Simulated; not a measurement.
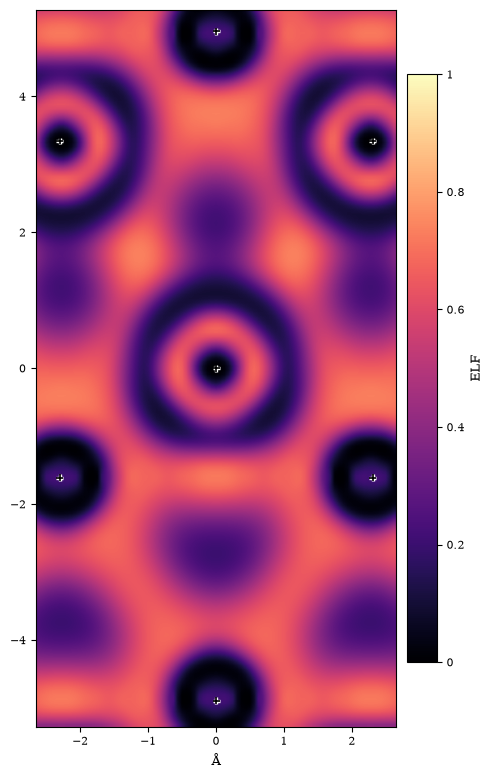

The ELF on a plane through atoms (crosses mark nuclei in the plane).

All numbers below come from DFT PBEsol, scalar-relativistic, plane waves, PAW.

Candidates:
A. Ti₃Al, a = 5.69 Å, b = 5.69 Å, c = 4.61 Å, α = 90.00°, β = 90.00°, γ = 120.00°. Space group P6₃/mmc; computed without spin polarisation.
B. Hf₃N₂, a = 3.19 Å, b = 3.19 Å, c = 23.12 Å, α = 90.00°, β = 90.00°, γ = 120.00°. Space group R-3m; a cell that goes back to a database of computed crystals (as listed there, or changed since), not necessarily the ambient phase.
C. SiMo₃, a = 4.86 Å, b = 4.86 Å, c = 4.86 Å, α = 90.00°, β = 90.00°, γ = 90.00°. Space group Pm-3n; a cell that goes back to a database of computed crystals (as listed there, or changed since), not necessarily the ambient phase; computed without spin polarisation.

**Which candidate gave the map?**

Candidate A: Ti₃Al on the (110) plane of the conventional cell, which holds Ti and Al. Ti–Al (2.81 Å): the ELF is about 0.35 at the midpoint.

Run times: 3 timed runs behind this (PBEsol cell relaxation; inputs of 5 to 8 atoms) took 32 s to 8.6 min of wall time each, on 2 threads of Intel Xeon Platinum 8259CL (Skylake/Cascade Lake) or Intel Xeon at 2.5 GHz (Skylake/Cascade Lake). The hosts were shared, so the times are rough. The program was a development build.
